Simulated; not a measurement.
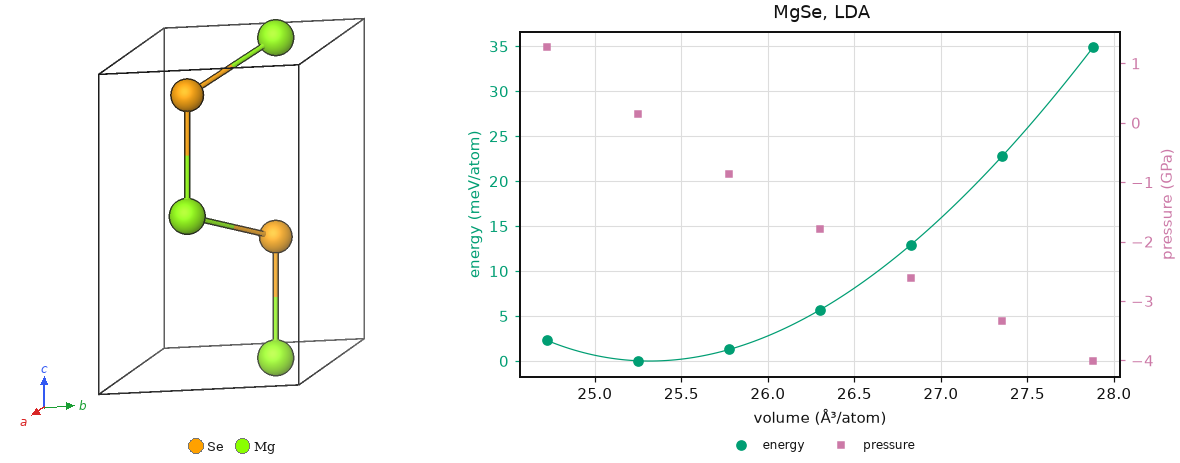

Plotted: energy and pressure against volume for MgSe, space group P6_3mc (No. 186). The conventional cell is drawn beside the plot.

The given structure:
```xyz
4
Lattice="4.2215 0.0000 0.0000 -2.1107 3.6559 0.0000 0.0000 0.0000 6.8167" Properties=species:S:1:pos:R:3 pbc="T T T"
Se    0.0000    2.4373    2.5678
Se    2.1107    1.2186    5.9761
Mg    0.0000    2.4373    6.8052
Mg    2.1107    1.2186    3.3969
```

Calculation: all-electron LAPW DFT, no spin polarisation; energies at scaled volumes of the given cell, shape and fractions fixed, counted from the fit's minimum, third-order Birch-Murnaghan fit. Level: LDA.

```
         setting                                   value
          k mesh                                   7×7×4
     occupations                             Fermi–Dirac
  smearing width                                 0.05 eV
      potentials  all electron LAPW, scalar relativistic
program settings               basis error eV/atom 0.002
```

The numbers behind the figure:

```
volume (Å³/atom)  energy (meV/atom)  pressure (GPa)
           24.72               2.30            1.27
           25.25               0.03            0.15
           25.77               1.28           -0.87
           26.30               5.69           -1.78
           26.83              12.94           -2.61
           27.35              22.76           -3.34
           27.88              34.88           -4.01
```

Note: the atomic fractions, and in a volume scan the shape, are frozen while scaling, which makes layered, chain and framework solids too stiff.

Cost: a run of the LDA equation of state behind this (4 atoms in its input) took 94 s of wall time on 2 threads of Arm Neoverse V2. The host was shared, so the time is rough. The program was a development build.
